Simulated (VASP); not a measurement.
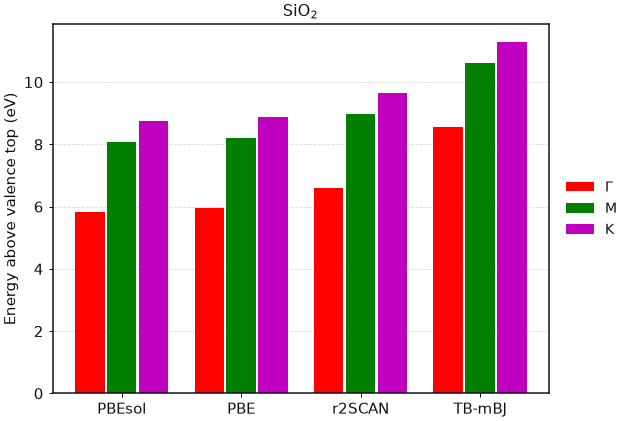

Lowest conduction level at each named k point, counted from the valence-band top at K, by several methods on one cell of SiO$_{2}$, space group P3_221 (No. 154), 9 atoms in the cell; a = 4.917 Å, c = 5.432 Å (hexagonal axes). All runs are without spin-orbit coupling and carry no moments. The cell is at 6 GPa in PBE.

### Does TB-mBJ shift these levels rigidly from PBE?

The shifts are +2.61 eV at Γ, +2.40 eV at M and +2.43 eV at K, and at points that aren't plotted +2.50 eV (A), +2.11 eV (L) and +2.02 eV (H): over the named points that both runs hold, a spread of 0.59 eV on a mean of 2.35 eV, so one shift doesn't describe them.

### How do the methods rank at Γ?

From low to high: PBEsol 5.83, PBE 5.95, r2SCAN 6.60, TB-mBJ 8.56 eV.

### Do the methods agree on which of these conduction levels is lowest?

Yes: all put it at Γ.

```csv
method,program,Γ (eV),M (eV),K (eV)
PBEsol,VASP,5.83,8.08,8.75
PBE,VASP,5.95,8.21,8.87
r2SCAN,VASP,6.60,8.97,9.64
TB-mBJ,VASP,8.56,10.61,11.30
```

Settings. PBEsol: VASP PAW PBE potentials, release 64 (Si, O), 6×6×5 k mesh, 520 eV cutoff, Gaussian smearing of 0.05 eV (VASP). PBE: VASP PAW PBE potentials, release 64 (Si, O), 6×6×6 k mesh, 520 eV cutoff, Gaussian smearing of 0.02 eV (VASP 6.6.1). r2SCAN: VASP PAW PBE potentials, release 64 (Si, O), 6×6×6 k mesh, 520 eV cutoff, Gaussian smearing of 0.02 eV (VASP 6.6.1). TB-mBJ: VASP PAW PBE potentials, release 64 (Si, O), 6×6×6 k mesh, 520 eV cutoff, Gaussian smearing of 0.02 eV (VASP 6.6.1).

These are four of the 5 methods that were run on this cell. PBEsol, r2SCAN and TB-mBJ: the PAW data sets were made with another functional. LDA, GGA and most meta-GGA functionals understate gaps. TB-mBJ: this is a model potential built to give gaps, with no total energy.

Wall times with 9 atoms in the input: PBEsol single point, 55 s on one MPI rank; PBE band structure, 2.2 min on 2 MPI ranks; TB-mBJ band structure, 3.4 min on 2 MPI ranks; r2SCAN band structure, 7 min on 2 MPI ranks. They ran on Intel Xeon 6975P-C (Granite Rapids) or Intel Xeon Platinum 8488C (Sapphire Rapids). Launch command of the longest: `mpirun -np 2 vasp_std > vasp.out`. Each time covers all that its run computed. The hosts were shared with other jobs.
